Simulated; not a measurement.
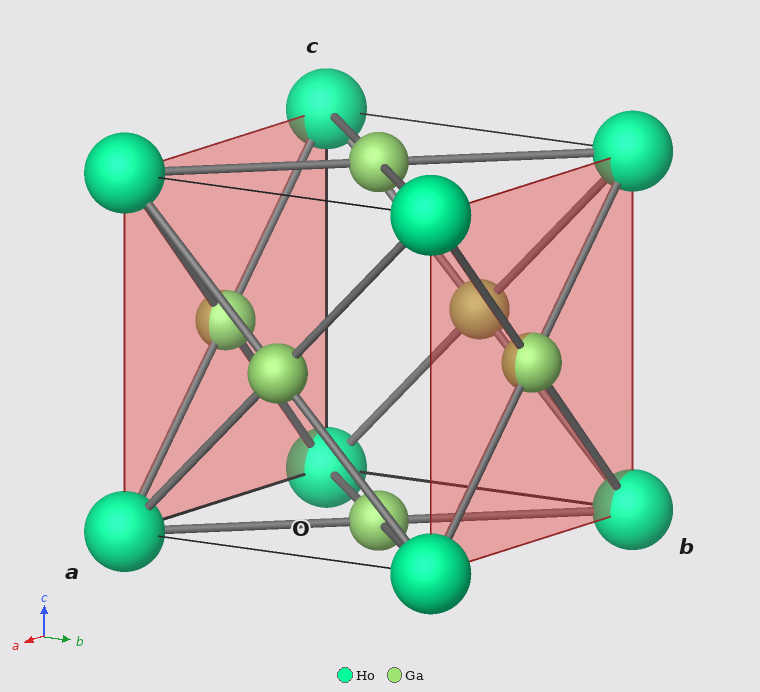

Crystal: HoGa3, a calculation's input that goes back to an entry of the Crystallography Open Database (an earlier step may have relaxed or displaced it). Every member of one family of equally spaced planes, hx + ky + lz = a whole number, that cuts the unit cell is shaded (one member passes through the origin O). Symmetry computed with spglib at a tolerance of 0.002 Å; standard conventional cell.

a = 4.226 Å, b = 4.226 Å, c = 4.226 Å, α = 90.00°, β = 90.00°, γ = 90.00°.

What are the Miller indices?

(0 1 0); the opposite sign names the same planes. The member next to the origin meets the axes a never, b at 1, c never.

What is the spacing?

d = 4.226 Å.

Which atoms of the cell lie in these planes (within 0.03 Å)?

The Ho atom, 1 of the 3 Ga.

The space group is Pm-3m, No. 221. How many reflections hkl are equivalent to this one (itself included), and does it occur?

6 reflections are equivalent in the Laue class m-3m. The space group allows the reflection.

Time and hardware: the calculation behind this (4 atoms in its input) took 4.1 min (wall time) on one thread (processor not recorded). The program was a development build.
